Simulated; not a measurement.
**Run report: Ti, geometry relaxation (part 2 of 2)**

Continued. System: Ti (I4/mmm, 2 atoms in the cell). Method: DFT r2SCAN, scalar-relativistic, plane waves, PAW, no spin polarisation; cutoff 500 eV, 18×18×12 k-mesh, Gaussian smearing of 0.1 eV. The structure derives from an entry of the Crystallography Open Database. It belongs to a series of runs on one base structure; here: biaxial strain in the a-b plane, c and atoms relaxed: +6.0 %.

Geometry of the input (Å; fractional positions):
```
2.1785  2.1785  0.0000
-2.1785  2.1785  0.0000
0.0000  0.0000  3.9623
Ti 0.0000  0.0000  0.0000
Ti 0.5000  0.5000  0.5000
```

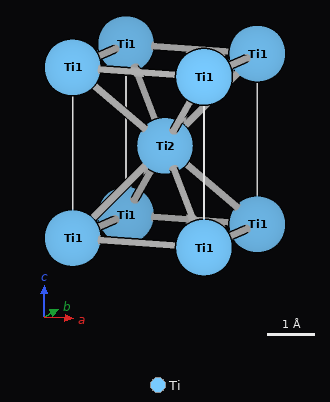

Figure 1. The geometry at step 2 of the log (ball-and-stick view of the cell of the calculation, seen slightly off an axis; atoms are numbered from 1 in the order of the input).

The program's output, continued:
```
SCF iter   1: F=—  HF=-5008.547463 eV  |F-HF|=—  |Δ(HF+E_count)|=         —  Δρ=3.52e-5  dr2=2.18e-7  dr2_τ=9.73e-6  ethr=1.11e-9  ⟨swp⟩=3.0  Hψ=41199  notcnv=0
preconditioner: auto → none  [metal: Δε(μ)=0.001 eV  Ē_g=2.992 eV  σ=0.100 eV  W_gap=0.01  n_scr=6 (ndim 8)  ℏωp=17.6 eV  f_vac=0.000  D(μ)=4.05/eV (n_scr^D=56)]
SCF iter   2: F=—  HF=-5008.547483 eV  |F-HF|=—  |Δ(HF+E_count)|=   2.00e-5  Δρ=3.91e-5  dr2=3.50e-7  dr2_τ=1.05e-8  ethr=9.09e-10  ⟨swp⟩=2.1  Hψ=11015  notcnv=0
SCF iter   3: F=—  HF=-5008.547484 eV  |F-HF|=—  |Δ(HF+E_count)|=   1.72e-7  Δρ=1.30e-5  dr2=3.71e-8  dr2_τ=2.40e-9  ethr=9.09e-10  ⟨swp⟩=3.0  Hψ=11155  notcnv=0
SCF iter   4: F=—  HF=-5008.547484 eV  |F-HF|=—  |Δ(HF+E_count)|=   2.31e-8  Δρ=8.21e-6  dr2=1.88e-8  dr2_τ=5.87e-10  ethr=1.54e-10  ⟨swp⟩=2.0  Hψ=10760  notcnv=0
SCF iter   5: F=-5008.547484 eV  HF=-5008.547484 eV  |F-HF|=9.45e-10  |Δ(HF+E_count)|=   5.08e-9  Δρ=3.48e-6  dr2=3.05e-9  dr2_τ=9.92e-11  ethr=4.52e-11  ⟨swp⟩=5.5  Hψ=27025  notcnv=0
SCF 4 converged in 5 iterations: F = -5008.547484 eV  dr2 = 3.05e-9
relax step   4: F+E_penalty+E_count = -5008.54748358 eV  Δ(F+E_penalty+E_count) = +9.158e-6 eV  max|allowed force component| = 3.180e-30 eV/Å  Δτ_max = 0.0000 Å  P = -2.667 GPa  Ω = 35.517 Å³  energy of the carried Pulay correction = +1.277e-3 eV  fix = [a, b, gamma]  reactions: a -4.001, b -4.001 GPa  (5 SCF iters, dr2 threshold 1.08e-8 eV, accepted)
Initial wavefunctions: pseudopotential atomic-orbital guess (no wavefunctions were taken with the density)
iter 1 solved again at ethr=5.01e-9 eV; its pass at ethr=3.10e-3 eV (dr2=1.20e-6 eV) is discarded
SCF iter   1: F=—  HF=-5008.546464 eV  |F-HF|=—  |Δ(HF+E_count)|=         —  Δρ=1.64e-4  dr2=9.59e-7  dr2_τ=1.34e-5  ethr=5.01e-9  ⟨swp⟩=2.5  Hψ=40818  notcnv=0
preconditioner: auto → none  [metal: Δε(μ)=0.001 eV  Ē_g=2.993 eV  σ=0.100 eV  W_gap=0.01  n_scr=6 (ndim 8)  ℏωp=17.6 eV  f_vac=0.000  D(μ)=4.05/eV (n_scr^D=56)]
SCF iter   2: F=—  HF=-5008.546467 eV  |F-HF|=—  |Δ(HF+E_count)|=   3.51e-6  Δρ=8.14e-5  dr2=2.99e-7  dr2_τ=4.87e-7  ethr=4.00e-9  ⟨swp⟩=2.3  Hψ=10020  notcnv=0
SCF iter   3: F=—  HF=-5008.546468 eV  |F-HF|=—  |Δ(HF+E_count)|=   7.26e-7  Δρ=2.47e-5  dr2=2.03e-7  dr2_τ=1.06e-8  ethr=1.25e-9  ⟨swp⟩=2.0  Hψ=9975  notcnv=0
SCF iter   4: F=—  HF=-5008.546468 eV  |F-HF|=—  |Δ(HF+E_count)|=   5.55e-8  Δρ=3.99e-6  dr2=3.42e-9  dr2_τ=7.66e-10  ethr=8.46e-10  ⟨swp⟩=3.0  Hψ=11293  notcnv=0
SCF iter   5: F=—  HF=-5008.546468 eV  |F-HF|=—  |Δ(HF+E_count)|=   2.97e-9  Δρ=1.06e-6  dr2=8.94e-11  dr2_τ=1.01e-10  ethr=1.42e-11  ⟨swp⟩=2.4  Hψ=10315  notcnv=0
SCF iter   6: F=-5008.546468 eV  HF=-5008.546468 eV  |F-HF|=9.09e-13  |Δ(HF+E_count)|=  2.21e-10  Δρ=6.89e-8  dr2=1.11e-12  dr2_τ=1.00e-13  ethr=1.00e-12  ⟨swp⟩=2.9  Hψ=24807  notcnv=0
SCF 5 converged in 6 iterations: F = -5008.546468 eV  dr2 = 1.11e-12
relax step   5: F+E_penalty+E_count = -5008.54646794 eV  Δ(F+E_penalty+E_count) = +1.016e-3 eV  max|allowed force component| = 4.172e-30 eV/Å  Δτ_max = 0.0000 Å  P = -2.695 GPa  Ω = 35.517 Å³  fix = [a, b, gamma]  reactions: a -4.023, b -4.023 GPa  stress off target by 3.79e-2 GPa on what of the cell is left free  SCF on the basis re-selected at this cell (its energy is not comparable with the rows above)  (6 SCF iters)
basis re-selected at this cell: Δ(F+E_penalty+E_count) = +1.016e-3 eV, ΔP = -0.028 GPa vs the last step (what re-selecting the basis moved, of the pressure what is left beyond the Pulay correction that the steps carried, after the strain that the cell walked since its last selection, with what the two solves' SCF thresholds leave and, on support functions, any second-order correction that the steps lacked; it is no measure of the basis error at this ecutwfc). This SCF's stress stands 3.79e-2 GPa from its target on what of the cell is left free (relax.cell.stress_tol is 1.50e-2 GPa) and its largest allowed force component is 4.17e-30 eV/Å (relax.f_tol is 8.00e-3 eV/Å): not within both, so this SCF does not close the relaxation
Crystal: 2 atoms, lattice volume = 35.504 Å³
iter 1 solved again at ethr=1.24e-10 eV; its pass at ethr=3.10e-3 eV (dr2=2.97e-8 eV) is discarded
SCF iter   1: F=—  HF=-5008.546470 eV  |F-HF|=—  |Δ(HF+E_count)|=         —  Δρ=1.96e-5  dr2=5.53e-8  dr2_τ=3.36e-6  ethr=1.24e-10  ⟨swp⟩=3.7  Hψ=43850  notcnv=0
preconditioner: auto → none  [metal: Δε(μ)=0.002 eV  Ē_g=2.994 eV  σ=0.100 eV  W_gap=0.01  n_scr=6 (ndim 8)  ℏωp=17.6 eV  f_vac=0.000  D(μ)=4.05/eV (n_scr^D=56)]
SCF iter   2: F=—  HF=-5008.546476 eV  |F-HF|=—  |Δ(HF+E_count)|=   6.43e-6  Δρ=1.73e-5  dr2=6.32e-8  dr2_τ=3.39e-9  ethr=1.24e-10  ⟨swp⟩=2.9  Hψ=11960  notcnv=0
SCF iter   3: F=—  HF=-5008.546476 eV  |F-HF|=—  |Δ(HF+E_count)|=   2.11e-8  Δρ=1.05e-5  dr2=2.28e-8  dr2_τ=6.38e-10  ethr=1.24e-10  ⟨swp⟩=2.8  Hψ=10540  notcnv=0
SCF iter   4: F=—  HF=-5008.546477 eV  |F-HF|=—  |Δ(HF+E_count)|=   1.71e-8  Δρ=4.52e-6  dr2=6.27e-9  dr2_τ=3.33e-10  ethr=9.49e-11  ⟨swp⟩=2.0  Hψ=10526  notcnv=0
SCF iter   5: F=-5008.546477 eV  HF=-5008.546477 eV  |F-HF|=2.91e-11  |Δ(HF+E_count)|=  7.02e-10  Δρ=1.34e-6  dr2=4.49e-10  dr2_τ=8.44e-12  ethr=1.50e-11  ⟨swp⟩=5.3  Hψ=26036  notcnv=0
SCF 6 converged in 5 iterations: F = -5008.546477 eV  dr2 = 4.49e-10
relax step   6: F+E_penalty+E_count = -5008.54647652 eV  Δ(F+E_penalty+E_count) = -8.580e-6 eV  max|allowed force component| = 4.240e-30 eV/Å  Δτ_max = 0.0000 Å  P = -2.658 GPa  Ω = 35.504 Å³  energy of the carried Pulay correction = +7.106e-6 eV  fix = [a, b, gamma]  reactions: a -3.988, b -3.988 GPa  (5 SCF iters, dr2 threshold 3.60e-9 eV, accepted)
iter 1 solved again at ethr=2.57e-10 eV; its pass at ethr=3.10e-3 eV (dr2=6.17e-8 eV) is discarded
SCF iter   1: F=—  HF=-5008.546469 eV  |F-HF|=—  |Δ(HF+E_count)|=         —  Δρ=1.75e-6  dr2=4.75e-10  dr2_τ=5.10e-10  ethr=2.57e-10  ⟨swp⟩=3.1  Hψ=43902  notcnv=0
preconditioner: auto → none  [metal: Δε(μ)=0.000 eV  Ē_g=2.994 eV  σ=0.100 eV  W_gap=0.00  n_scr=6 (ndim 8)  ℏωp=17.6 eV  f_vac=0.000  D(μ)=4.06/eV (n_scr^D=56)]
SCF iter   2: F=—  HF=-5008.546469 eV  |F-HF|=—  |Δ(HF+E_count)|=  2.83e-10  Δρ=8.87e-7  dr2=1.15e-10  dr2_τ=3.73e-11  ethr=1.98e-12  ⟨swp⟩=2.1  Hψ=7834  notcnv=0
SCF iter   3: F=—  HF=-5008.546469 eV  |F-HF|=—  |Δ(HF+E_count)|=  7.82e-11  Δρ=1.83e-7  dr2=1.18e-11  dr2_τ=5.03e-13  ethr=1.00e-12  ⟨swp⟩=2.1  Hψ=7666  notcnv=0
SCF iter   4: F=-5008.546469 eV  HF=-5008.546469 eV  |F-HF|=9.09e-13  |Δ(HF+E_count)|=  1.82e-12  Δρ=4.21e-8  dr2=1.63e-13  dr2_τ=1.11e-13  ethr=1.00e-12  ⟨swp⟩=3.1  Hψ=23285  notcnv=0
SCF 7 converged in 4 iterations: F = -5008.546469 eV  dr2 = 1.63e-13
relax step   7: F+E_penalty+E_count = -5008.54646943 eV  Δ(F+E_penalty+E_count) = +7.089e-6 eV  max|allowed force component| = 1.951e-30 eV/Å  Δτ_max = 0.0000 Å  P = -2.658 GPa  Ω = 35.504 Å³  fix = [a, b, gamma]  reactions: a -3.988, b -3.988 GPa  stress off target by 1.28e-3 GPa on what of the cell is left free  SCF on the basis re-selected at this cell (its energy is not comparable with the rows above)  (4 SCF iters)
basis re-selected at this cell: Δ(F+E_penalty+E_count) = +7.089e-6 eV, ΔP = -0.000 GPa vs the last step (what re-selecting the basis moved, of the pressure what is left beyond the Pulay correction that the steps carried, after the strain that the cell walked since its last selection, with what the two solves' SCF thresholds leave and, on support functions, any second-order correction that the steps lacked; it is no measure of the basis error at this ecutwfc). This SCF's stress stands 1.28e-3 GPa from its target on what of the cell is left free (relax.cell.stress_tol is 1.50e-2 GPa) and its largest allowed force component is 1.95e-30 eV/Å (relax.f_tol is 8.00e-3 eV/Å): within both
SCF converged after 4 iterations
Free energy (F): -5008.546469 eV
Harris-Foulkes:  -5008.546469 eV  (|F-HF|=9.09e-13)
Internal energy: -5008.526194 eV  (E = F + TS)
E sigma→0 (E₀):  -5008.536332 eV
Entropy (-TS):   -0.020275 eV (-10.138 meV/atom)
Fermi energy:    12.863732 eV
--- Per-component energies (eV) ---
  E_band       = -350.032325
  E_kinetic    = 543.618711
  E_local      = -1642.531359  (includes V_loc(G=0)·N_el)
  E_nonlocal   = 14.617481
  E_hartree    = 670.292553
  E_xc         = -185.168149
  E_vxc        = -264.682200  (∫ρ·V_xc dr)
  E_paw        = -2113.255707  (= ΣΔE_a)
  E_vpaw       = -359.879763  (= ΣTr[D̂ρ^β])
  E_aug_tail   = 0.000170  (compensation charges beyond the density's cutoff)
  E_vtau       = 18.239526  (kinetic-family band-sum trace: ∫τ·v_τ [+ j·A + Jᵃ·Aᵃ] dr)
  E_ewald      = -2295.592979
  E_core_change = -0.506914  (= ΣΔE_core)
  E_smearing   = -0.020275  (= −TS)
  E_closure    = -0.000000  (closes the sum)
  Σ components = -5008.546469   (vs F -5008.546469, Δ=0.00e0)
--- Forces (eV/Å), atoms counted from 1 ---
  atom   1  Ti    -0.00000000     0.00000000     0.00000000
  atom   2  Ti     0.00000000     0.00000000     0.00000000
  max |Σ_I F_I| component: 8.53e-30 eV/Å
--- Stress (GPa, compression-positive) ---
       -3.987992       0.000000      -0.000000
        0.000000      -3.987992      -0.000000
       -0.000000      -0.000000       0.001278
  P = ⅓ Tr σ = -2.6582 GPa (-26.582 kbar)
--- Band table (eV; the first three rows and the last of 385) ---
  k-point 0: bands = ["-46.2234", "-46.0314", "-21.6061", "-21.3690", "-21.3690", "-21.0402", "-21.0402", "-21.0321", "6.4655", "10.3988", "10.8871", "13.6598", "13.6598", "14.6525", "14.9036", "16.0090"]
  k-point 1: bands = ["-46.2201", "-46.0346", "-21.5986", "-21.3634", "-21.3634", "-21.0458", "-21.0458", "-21.0443", "6.5598", "10.4204", "10.9370", "13.6841", "13.6841", "14.5665", "14.9307", "15.9804"]
  k-point 2: bands = ["-46.2103", "-46.0440", "-21.5763", "-21.3470", "-21.3470", "-21.0796", "-21.0622", "-21.0622", "6.8378", "10.4629", "11.0854", "13.7586", "13.7586", "14.3212", "15.0108", "15.8930"]
  k-point 384: bands = ["-46.0828", "-46.0828", "-21.4000", "-21.4000", "-21.4000", "-21.4000", "-21.3067", "-21.3067", "11.7206", "11.7206", "12.3274", "12.3274", "12.3274", "12.3274", "15.5677", "15.5677"]
--- Relaxed structure (5 steps of the walk, 5 accepted, 2 SCFs on fresh bases) ---
  F+E_penalty+E_count = -5008.54646943 eV   max|allowed force component| = 1.951e-30 eV/Å   (the final SCF, on the basis selected at the relaxed cell)
  cell:  # Å, volume = 35.5041 Å³
    - [2.1784607123, 2.1784607123, -2.8489063067387146e-33]
    - [-2.1784607123, 2.1784607123, 5.854345927034502e-33]
    - [-7.915033163649476e-33, 2.733248862267445e-33, 3.7406683078125726]
  atoms:
    - { symbol: Ti, position: [0.0, 0.0, 0.0] }
    - { symbol: Ti, position: [0.5, 0.5, 0.5] }
```

Trajectory as extended XYZ (Å, eV, eV/Å), 7 frames, from step=1 to step=7:
```
2
Lattice="2.1785 2.1785 0.0000 -2.1785 2.1785 0.0000 0.0000 0.0000 3.9623" Properties=species:S:1:pos:R:3:forces:R:3 step=1 energy=-5008.50642 pressure_GPa=-7.90
Ti    0.0000    0.0000    0.0000    0.0000   0.0000   0.0000
Ti    0.0000    2.1785    1.9812    0.0000   0.0000   0.0000
2
Lattice="2.1785 2.1785 0.0000 -2.1785 2.1785 0.0000 0.0000 0.0000 3.7699" Properties=species:S:1:pos:R:3:forces:R:3 step=2 energy=-5008.54666 pressure_GPa=-3.41
Ti    0.0000    0.0000    0.0000    0.0000   0.0000   0.0000
Ti    0.0000    2.1785    1.8850    0.0000   0.0000   0.0000
2
Lattice="2.1785 2.1785 0.0000 -2.1785 2.1785 0.0000 0.0000 0.0000 3.7397" Properties=species:S:1:pos:R:3:forces:R:3 step=3 energy=-5008.54749 pressure_GPa=-2.61
Ti    0.0000    0.0000    0.0000    0.0000   0.0000   0.0000
Ti    0.0000    2.1785    1.8699    0.0000   0.0000   0.0000
2
Lattice="2.1785 2.1785 0.0000 -2.1785 2.1785 0.0000 0.0000 0.0000 3.7420" Properties=species:S:1:pos:R:3:forces:R:3 step=4 energy=-5008.54748 pressure_GPa=-2.67
Ti    0.0000    0.0000    0.0000    0.0000   0.0000   0.0000
Ti    0.0000    2.1785    1.8710    0.0000   0.0000   0.0000
2
Lattice="2.1785 2.1785 0.0000 -2.1785 2.1785 0.0000 0.0000 0.0000 3.7420" Properties=species:S:1:pos:R:3:forces:R:3 step=5 energy=-5008.54647 pressure_GPa=-2.69
Ti    0.0000    0.0000    0.0000    0.0000   0.0000   0.0000
Ti    0.0000    2.1785    1.8710    0.0000   0.0000   0.0000
2
Lattice="2.1785 2.1785 0.0000 -2.1785 2.1785 0.0000 0.0000 0.0000 3.7407" Properties=species:S:1:pos:R:3:forces:R:3 step=6 energy=-5008.54648 pressure_GPa=-2.66
Ti    0.0000    0.0000    0.0000    0.0000   0.0000   0.0000
Ti    0.0000    2.1785    1.8703    0.0000   0.0000   0.0000
2
Lattice="2.1785 2.1785 0.0000 -2.1785 2.1785 0.0000 0.0000 0.0000 3.7407" Properties=species:S:1:pos:R:3:forces:R:3 step=7 energy=-5008.54647 pressure_GPa=-2.66
Ti    0.0000    0.0000    0.0000    0.0000   0.0000   0.0000
Ti    0.0000    2.1785    1.8703    0.0000   0.0000   0.0000
```

Results in brief:

```json
{"quantity": "outcome", "value": "converged"}
{"quantity": "space group (tolerance 0.01 Å)", "value": "I4/mmm (139)"}
{"quantity": "electrons treated", "value": "24"}
{"quantity": "free energy", "value": "−5008.5465 eV"}
{"quantity": "Fermi energy", "value": "12.864 eV"}
{"quantity": "gap on the k-point mesh", "value": "none (metallic)"}
{"quantity": "pressure", "value": "−2.66 GPa"}
{"quantity": "final volume", "value": "35.50 Å³"}
{"quantity": "largest force (length of the vector) at the end", "value": "under 0.001 eV/Å"}
{"quantity": "final cell", "value": "a = 3.081 Å, b = 3.081 Å, c = 3.741 Å, α = 90.00°, β = 90.00°, γ = 90.00°"}
{"quantity": "hardware", "value": "1 thread of Intel Xeon (Granite Rapids), 32 GiB of memory available, shared host"}
{"quantity": "wall time", "value": "94 s"}
{"quantity": "peak memory", "value": "0.7 GiB"}
```
